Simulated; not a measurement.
## Single-point calculation of C (part 2 of 2)

Continued. System: C (slab, 24 atoms in the cell). Method: DFT PBEsol, scalar-relativistic, plane waves, PAW, no spin polarisation; cutoff 420 eV, 14×3×1 k-mesh, Gaussian smearing of 0.1 eV. The structure derives from an entry of the Crystallography Open Database. It belongs to a series of runs on one base structure; here: (0 1 2) slab cut from the bulk.

Geometry of the input (Å; fractional positions):
```
2.4589  0.0000  0.0000
0.0000  11.2249  0.0000
0.0000  0.0000  27.2175
C  0.5000  0.1356  0.2756
C  0.0000  0.1276  0.3014
C  0.5000  0.8004  0.3105
C  0.0000  0.7924  0.3364
C  0.0000  0.1116  0.3532
C  0.5000  0.1036  0.3790
C  0.0000  0.7764  0.3881
C  0.5000  0.7684  0.4140
C  0.5000  0.0876  0.4308
C  0.0000  0.0796  0.4567
C  0.5000  0.7524  0.4657
C  0.0000  0.7444  0.4916
C  0.0000  0.0636  0.5084
C  0.5000  0.0556  0.5343
C  0.0000  0.7284  0.5433
C  0.5000  0.7204  0.5692
C  0.5000  0.0396  0.5860
C  0.0000  0.0317  0.6119
C  0.5000  0.7044  0.6210
C  0.0000  0.6964  0.6468
C  0.0000  0.0156  0.6636
C  0.5000  0.0077  0.6895
C  0.0000  0.6804  0.6986
C  0.5000  0.6725  0.7244
```

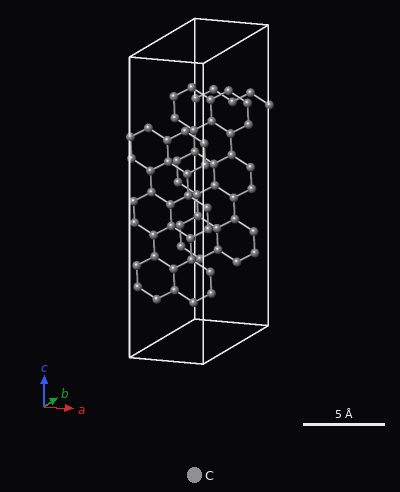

Figure 1. The structure as given in the input (ball-and-stick view of the 2 × 1 repeat of the cell, with the vacuum cut short, seen slightly off an axis). An atom can appear more than once, as a periodic image.

Log, continued
```
SCF iter   1: F=—  HF=-5906.775628 eV  |F-HF|=—  |Δ(HF+E_count)|=         —  Δρ=1.46e-2  dr2=1.96e0  ethr=1.77e-3  p=-0.000 e·Å  D=-1.41e-11 V/Å  ΔV_dip=0.00 eV  dr2_dipole=7.66e-10  V_vac-E_F(+/−)=7.02/7.02 eV  ⟨swp⟩=12.2  Hψ=7898  notcnv=0  defer=187
efield: sawtooth ramp at fractional position 0.9800 (placed from the atoms, in the widest stretch of the axis that holds none; the zero of the levels goes with the place), width 0.0400; the density the first Hamiltonian is built on has a dipole p = -0.000 e·Å; the dipole correction subtracts the counter field D = -1.41e-11 V/Å, which shifts the + side's vacuum level by +0.00 eV against the − side's; the planar-averaged density in the ramp window peaks in size at 7.7e-5 e/Å³
preconditioner: auto → LDOS  [metal: Δε(μ)=0.010 eV  Ē_g=13.835 eV  σ=0.100 eV  W_gap=0.06  n_scr=94 (ndim 8)  ℏωp=13.3 eV  f_vac=0.642  D(μ)=14.16/eV (n_scr^D=84)  β→1.0]
SCF iter   2: F=—  HF=-5906.601399 eV  |F-HF|=—  |Δ(HF+E_count)|=   1.74e-1  Δρ=8.55e-3  dr2=1.10e0  ethr=1.77e-3  p=-0.000 e·Å  D=-3.34e-5 V/Å  ΔV_dip=0.00 eV  dr2_dipole=3.85e-6  V_vac-E_F(+/−)=6.65/6.65 eV  ⟨swp⟩=3.1  Hψ=1993  notcnv=0  defer=257
SCF iter   3: F=—  HF=-5906.518783 eV  |F-HF|=—  |Δ(HF+E_count)|=   8.26e-2  Δρ=6.38e-3  dr2=4.75e-1  ethr=1.14e-3  p=0.000 e·Å  D=6.08e-6 V/Å  ΔV_dip=-0.00 eV  dr2_dipole=1.57e-6  V_vac-E_F(+/−)=6.54/6.54 eV  ⟨swp⟩=2.9  Hψ=1600  notcnv=0  defer=265
SCF iter   4: F=—  HF=-5906.537420 eV  |F-HF|=—  |Δ(HF+E_count)|=   1.86e-2  Δρ=4.61e-3  dr2=3.84e-1  ethr=4.94e-4  p=-0.000 e·Å  D=-1.01e-5 V/Å  ΔV_dip=0.00 eV  dr2_dipole=2.17e-6  V_vac-E_F(+/−)=6.37/6.37 eV  ⟨swp⟩=2.2  Hψ=1490  notcnv=0  defer=265
SCF iter   5: F=—  HF=-5906.488322 eV  |F-HF|=—  |Δ(HF+E_count)|=   4.91e-2  Δρ=2.58e-3  dr2=7.07e-2  ethr=4.00e-4  p=0.000 e·Å  D=7.55e-6 V/Å  ΔV_dip=-0.00 eV  dr2_dipole=1.73e-7  V_vac-E_F(+/−)=6.23/6.23 eV  ⟨swp⟩=2.4  Hψ=1651  notcnv=0  defer=257
SCF iter   6: F=—  HF=-5906.480591 eV  |F-HF|=—  |Δ(HF+E_count)|=   7.73e-3  Δρ=1.38e-3  dr2=2.96e-2  ethr=7.37e-5  p=0.000 e·Å  D=1.37e-5 V/Å  ΔV_dip=-0.00 eV  dr2_dipole=1.44e-6  V_vac-E_F(+/−)=6.24/6.24 eV  ⟨swp⟩=2.7  Hψ=1701  notcnv=0  defer=257
SCF iter   7: F=—  HF=-5906.476407 eV  |F-HF|=—  |Δ(HF+E_count)|=   4.18e-3  Δρ=5.57e-4  dr2=3.45e-3  ethr=3.08e-5  p=0.000 e·Å  D=1.44e-5 V/Å  ΔV_dip=-0.00 eV  dr2_dipole=1.83e-7  V_vac-E_F(+/−)=6.22/6.22 eV  ⟨swp⟩=2.4  Hψ=1262  notcnv=0  defer=257
SCF iter   8: F=—  HF=-5906.477166 eV  |F-HF|=—  |Δ(HF+E_count)|=   7.59e-4  Δρ=3.64e-4  dr2=4.15e-3  ethr=3.60e-6  p=0.000 e·Å  D=1.56e-5 V/Å  ΔV_dip=-0.00 eV  dr2_dipole=4.74e-9  V_vac-E_F(+/−)=6.28/6.28 eV  ⟨swp⟩=2.1  Hψ=1469  notcnv=0  defer=257
SCF iter   9: F=—  HF=-5906.477333 eV  |F-HF|=—  |Δ(HF+E_count)|=   1.67e-4  Δρ=1.72e-4  dr2=9.15e-4  ethr=3.60e-6  p=0.000 e·Å  D=9.62e-6 V/Å  ΔV_dip=-0.00 eV  dr2_dipole=1.68e-7  V_vac-E_F(+/−)=6.30/6.30 eV  ⟨swp⟩=1.8  Hψ=905  notcnv=0  defer=257
SCF iter  10: F=—  HF=-5906.477387 eV  |F-HF|=—  |Δ(HF+E_count)|=   5.36e-5  Δρ=8.97e-5  dr2=6.01e-5  ethr=9.53e-7  p=0.000 e·Å  D=5.33e-6 V/Å  ΔV_dip=-0.00 eV  dr2_dipole=3.12e-7  V_vac-E_F(+/−)=6.32/6.32 eV  ⟨swp⟩=2.0  Hψ=1025  notcnv=0  defer=257
SCF iter  11: F=—  HF=-5906.477358 eV  |F-HF|=—  |Δ(HF+E_count)|=   2.88e-5  Δρ=2.92e-5  dr2=9.42e-6  ethr=6.26e-8  p=0.000 e·Å  D=3.31e-6 V/Å  ΔV_dip=-0.00 eV  dr2_dipole=5.36e-8  V_vac-E_F(+/−)=6.32/6.32 eV  ⟨swp⟩=2.2  Hψ=1490  notcnv=0  defer=255
SCF iter  12: F=—  HF=-5906.477362 eV  |F-HF|=—  |Δ(HF+E_count)|=   4.23e-6  Δρ=2.15e-5  dr2=6.51e-6  ethr=9.82e-9  p=0.000 e·Å  D=1.97e-6 V/Å  ΔV_dip=-0.00 eV  dr2_dipole=4.83e-11  V_vac-E_F(+/−)=6.32/6.32 eV  ⟨swp⟩=2.0  Hψ=1026  notcnv=0  defer=255
SCF iter  13: F=—  HF=-5906.477363 eV  |F-HF|=—  |Δ(HF+E_count)|=   1.03e-6  Δρ=1.26e-5  dr2=2.36e-6  ethr=6.78e-9  p=0.000 e·Å  D=9.68e-7 V/Å  ΔV_dip=-0.00 eV  dr2_dipole=9.87e-9  V_vac-E_F(+/−)=6.32/6.32 eV  ⟨swp⟩=1.6  Hψ=905  notcnv=0  defer=255
SCF iter  14: F=—  HF=-5906.477363 eV  |F-HF|=—  |Δ(HF+E_count)|=   4.31e-7  Δρ=6.84e-6  dr2=5.91e-7  ethr=2.46e-9  p=0.000 e·Å  D=3.43e-7 V/Å  ΔV_dip=-0.00 eV  dr2_dipole=5.41e-10  V_vac-E_F(+/−)=6.32/6.32 eV  ⟨swp⟩=3.0  Hψ=1598  notcnv=0  defer=255
SCF iter  15: F=-5906.477364 eV  HF=-5906.477364 eV  |F-HF|=3.53e-7  |Δ(HF+E_count)|=   2.16e-7  Δρ=2.68e-6  dr2=8.50e-8  ethr=1.04e-10  p=0.000 e·Å  D=2.96e-8 V/Å  ΔV_dip=-0.00 eV  dr2_dipole=2.45e-10  V_vac-E_F(+/−)=6.32/6.32 eV  ⟨swp⟩=33.1  Hψ=12999  notcnv=0
SCF 1 converged in 15 iterations: F = -5906.477364 eV  dr2 = 8.50e-8
  greatest PAW one-centre occupation: 0.698 electrons in one spin orbital (limit 2), on the C atom at site 23 (counted from 0), in its partial waves of l = 0
WARN: The output density's exchange-correlation potential varies sharply where the density is thin. Do not read a vacuum level from v_tot or v_xc, or from such a field of the output density. On a cell that repeats whose density bears no net charge and no dipole along the vacuum's axis use v_es (v_loc + v_h of the components); under efield.dipole_correction with no amplitude use v_es + v_field, which holds any external_charges[].barrier, or the levels of the report's work_function block, which leave it out; under a non-zero efield.amplitude the vacuum is tilted and has no level; on a cell that repeats and bears such a dipole with no correction it is tilted too, and efield.dipole_correction with no amplitude gives each side of its ramp a level where efield: is served; in a cell that repeats whose density bears a net charge (total_charge, or a fill off its count) it is curved and has none; of a slab under crystal.periodic whose density bears no net charge use v_es, which has a level on each side, short of where the two are joined; of another it falls or rises all the way out and has none; of a slab beside external_charges read slab_vacuum_level instead, which it has where they leave it neutral. The grid or the basis barely resolves most such structure, and the values can differ between equally converged runs; as a rule a tighter scf.convergence.dr2_threshold does not remove it. Where the density itself ripples (under the LDA too) a higher basis.ecutwfc lessens it. The files hold the spikes' plane waves up to the density's cutoff. Files: v_tot_of_output_density and the like, and their columns of v_z.tsv (output.write_potential); v_xc_of_output_density and the like, and their columns of v_comp_z.tsv (output.write_potential_components). Measured: with its Gaussian average of σ = 0.25 Å subtracted twice, the exchange-correlation potential is over 0.1 eV at 9121 of the grid points where the equally averaged density (valence and model cores) is under 1e-3 e/Å³, and 1.20 eV at the most among them, at an averaged density of 3.5e-5 e/Å³. The input density's (outcome.potential() and, of a run that writes arrays, v_tot and v_xc) is over 0.1 eV, so measured, at 9964 points of its own thin density, 1.22 eV at the most. See output.write_potential in the manual, Limitations
SCF converged after 15 iterations
Free energy (F): -5906.477364 eV
Harris-Foulkes:  -5906.477364 eV  (|F-HF|=3.53e-7)
Internal energy: -5906.369833 eV  (E = F + TS)
E sigma→0 (E₀):  -5906.423599 eV
Entropy (-TS):   -0.107531 eV (-4.480 meV/atom)
Fermi energy:    -2.377363 eV
Dipole field:    D = -0.000011 V/Å  (p = -0.000045 e·Å, saw-weighted, corrected)
Work function:   Φ+ = 6.3212 eV   Φ− = 6.3209 eV
Levels:          The Fermi level and band energies are counted from a zero that moves with the ramp; work functions are not
--- Per-component energies (eV) ---
  E_band       = -1046.383037
  E_kinetic    = 2153.209796
  E_local      = -50252.680542  (includes V_loc(G=0)·N_el)
  E_nonlocal   = 660.521596
  E_hartree    = 23980.475788
  E_xc         = -1132.105622
  E_vxc        = -1405.871275  (∫ρ·V_xc dr)
  E_paw        = -2288.209128  (= ΣΔE_a)
  E_vpaw       = -162.507429  (= ΣTr[D̂ρ^β])
  E_aug_tail   = 0.000189  (compensation charges beyond the density's cutoff)
  E_efield     = 0.000000  (sawtooth field / dipole correction)
  E_vefield    = 0.000000  (∫n·V_field dr)
  E_ewald      = 20971.911678
  E_core_change = 0.506412  (= ΣΔE_core)
  E_smearing   = -0.107531  (= −TS)
  E_closure    = -0.000000  (closes the sum)
  Σ components = -5906.477364   (vs F -5906.477364, Δ=0.00e0)
--- Forces (eV/Å), atoms counted from 1 ---
  atom   1  C      0.00000000    -0.27597154     2.00001494
  atom   2  C     -0.00000000     0.34114575    -2.86314213
  atom   3  C      0.00000000    -0.14257023     1.75158545
  atom   4  C     -0.00000000     0.29455821    -2.66177085
  atom   5  C      0.00000000    -0.09096415     0.96276667
  atom   6  C     -0.00000000     0.02502666    -0.23991651
  atom   7  C      0.00000000    -0.13860221     0.97029840
  atom   8  C     -0.00000000     0.02257040    -0.19951297
  atom   9  C      0.00000000    -0.01578662     0.14821095
  atom  10  C     -0.00000000     0.00943318    -0.08334979
  atom  11  C      0.00000000    -0.01667528     0.15558570
  atom  12  C     -0.00000000     0.00401625    -0.07868033
  atom  13  C      0.00000000    -0.00401418     0.07865751
  atom  14  C     -0.00000000     0.01667127    -0.15557469
  atom  15  C      0.00000000    -0.00943243     0.08336861
  atom  16  C     -0.00000000     0.01579099    -0.14821195
  atom  17  C      0.00000000    -0.02257790     0.19949570
  atom  18  C     -0.00000000     0.13860015    -0.97029357
  atom  19  C      0.00000000    -0.02502155     0.23992276
  atom  20  C     -0.00000000     0.09096998    -0.96277461
  atom  21  C      0.00000000    -0.29454059     2.66178922
  atom  22  C     -0.00000000     0.14245489    -1.75161064
  atom  23  C      0.00000000    -0.34114235     2.86312916
  atom  24  C     -0.00000000     0.27598317    -1.99998613
  max |Σ_I F_I| component: 7.82e-5 eV/Å
--- Stress (GPa, compression-positive) ---
        0.044173      -0.000000       0.000000
       -0.000000      -0.008023      -0.022036
        0.000000      -0.022036       0.094726
  P = ⅓ Tr σ = 0.0436 GPa (0.436 kbar)
--- Band table (eV; the first three rows and the last of 16) ---
  k-point 0: bands = ["-21.7086", "-21.6282", "-21.1824", "-21.1152", "-20.3674", "-20.3197", "-19.2847", "-19.2586", "-17.9673", "-17.9608", "-16.7278", "-16.7129", "-14.3370", "-14.3146", "-12.3884", "-12.3646", "-10.2692", "-10.2489", "-10.1150", "-9.5499", "-9.3893", "-8.9452", "-8.5637", "-8.5513", "-8.4665", "-8.1219", "-8.1197", "-8.0875", "-8.0618", "-8.0514", "-7.3255", "-7.3182", "-7.2463", "-7.0219", "-6.4678", "-6.4640", "-6.2229", "-6.2165", "-5.9229", "-5.8510", "-5.7014", "-5.7005", "-5.3428", "-5.3408", "-5.0060", "-4.8910", "-2.3924", "-2.3497", "-2.3099", "-2.2673", "0.0177", "0.2543", "1.1599", "1.7331", "1.8468", "1.9170", "2.6971", "3.1936", "3.4443", "3.5341", "3.6270", "3.6621", "3.7343", "3.9608", "4.1423", "4.2627", "4.4741", "4.5430", "4.6022", "4.7889", "4.9488", "5.0616"]
  k-point 1: bands = ["-21.7086", "-21.6282", "-21.1824", "-21.1152", "-20.3674", "-20.3197", "-19.2847", "-19.2586", "-17.9673", "-17.9608", "-16.7278", "-16.7129", "-14.3370", "-14.3146", "-12.3884", "-12.3646", "-10.2692", "-10.2489", "-10.1143", "-9.5499", "-9.3894", "-8.9459", "-8.5638", "-8.5513", "-8.4661", "-8.1219", "-8.1200", "-8.0879", "-8.0619", "-8.0515", "-7.3255", "-7.3183", "-7.2458", "-7.0226", "-6.4677", "-6.4640", "-6.2229", "-6.2165", "-5.9224", "-5.8516", "-5.7013", "-5.7006", "-5.3430", "-5.3407", "-5.0066", "-4.8908", "-2.3912", "-2.3485", "-2.3108", "-2.2683", "0.0160", "0.2558", "1.3981", "1.7190", "1.9179", "2.0788", "2.2379", "2.8235", "2.9559", "3.5235", "3.5999", "3.7104", "3.8230", "3.9060", "4.1746", "4.3012", "4.5000", "4.6905", "4.7553", "5.0033", "5.0956", "5.1797"]
  k-point 2: bands = ["-21.6177", "-21.5377", "-21.0920", "-21.0253", "-20.2780", "-20.2307", "-19.1971", "-19.1711", "-17.8827", "-17.8762", "-16.6488", "-16.6340", "-14.2664", "-14.2444", "-12.3352", "-12.3120", "-10.2499", "-10.2304", "-10.0051", "-9.4414", "-9.2816", "-8.9581", "-8.9430", "-8.8385", "-8.4660", "-8.4544", "-8.3599", "-8.1542", "-8.1441", "-7.9920", "-7.7120", "-7.7038", "-7.1413", "-6.9183", "-6.8302", "-6.8263", "-6.4025", "-6.3980", "-6.0062", "-6.0049", "-5.8175", "-5.7457", "-5.7088", "-5.7061", "-4.8961", "-4.7818", "-2.3689", "-2.3431", "-2.2887", "-2.2631", "-0.0003", "0.2155", "1.2820", "1.6995", "1.8602", "1.9764", "2.8187", "3.3096", "3.5503", "3.6131", "3.6352", "3.6535", "3.8460", "4.0611", "4.2524", "4.3818", "4.5908", "4.6448", "4.7076", "4.8945", "5.0414", "5.1810"]
  k-point 15: bands = ["-17.4032", "-17.4005", "-17.3456", "-17.3434", "-16.9484", "-16.9375", "-16.9026", "-16.8883", "-16.5156", "-16.4793", "-15.5794", "-15.5481", "-14.9218", "-14.9195", "-14.9042", "-14.8995", "-13.8129", "-13.8094", "-13.7988", "-13.7930", "-12.9425", "-12.9322", "-12.8910", "-12.8805", "-10.5926", "-10.5791", "-10.4455", "-10.4300", "-9.5571", "-9.5449", "-9.2678", "-9.2532", "-8.9189", "-8.9067", "-5.1841", "-5.1774", "-4.9287", "-4.8520", "-4.7346", "-4.7165", "-4.7112", "-4.6062", "-4.4599", "-4.4200", "-2.7233", "-2.7119", "-2.6946", "-2.6826", "-1.7602", "-1.7209", "-1.3991", "-1.3857", "-0.4184", "-0.2810", "-0.2375", "-0.1802", "0.2573", "0.2893", "0.3170", "0.3925", "0.5376", "0.6257", "5.6222", "5.7271", "5.9282", "6.0330", "6.9573", "6.9855", "7.2567", "7.2908", "7.8003", "7.8106"]
```

Summary

| quantity | value |
| --- | --- |
| outcome | converged |
| electrons treated | 96 |
| free energy | −5906.4774 eV |
| work function, top face | 6.32 eV |
| work function, bottom face | 6.32 eV |
| Fermi energy | −2.377 eV |
| gap on the k-point mesh | none (metallic) |
| work function (upper face) | 6.32 eV |
| largest force (length of the vector) | 2.883 eV/Å |
| hardware | 2 threads of Intel Xeon @ 2.90GHz (Ice Lake), 32 GiB of memory available, shared host |
| wall time | 63 s (CPU time 2.1 min) |
| peak memory | 1.4 GiB |

Remarks

The program warns: the exchange-correlation potential is rough where the density is thin.
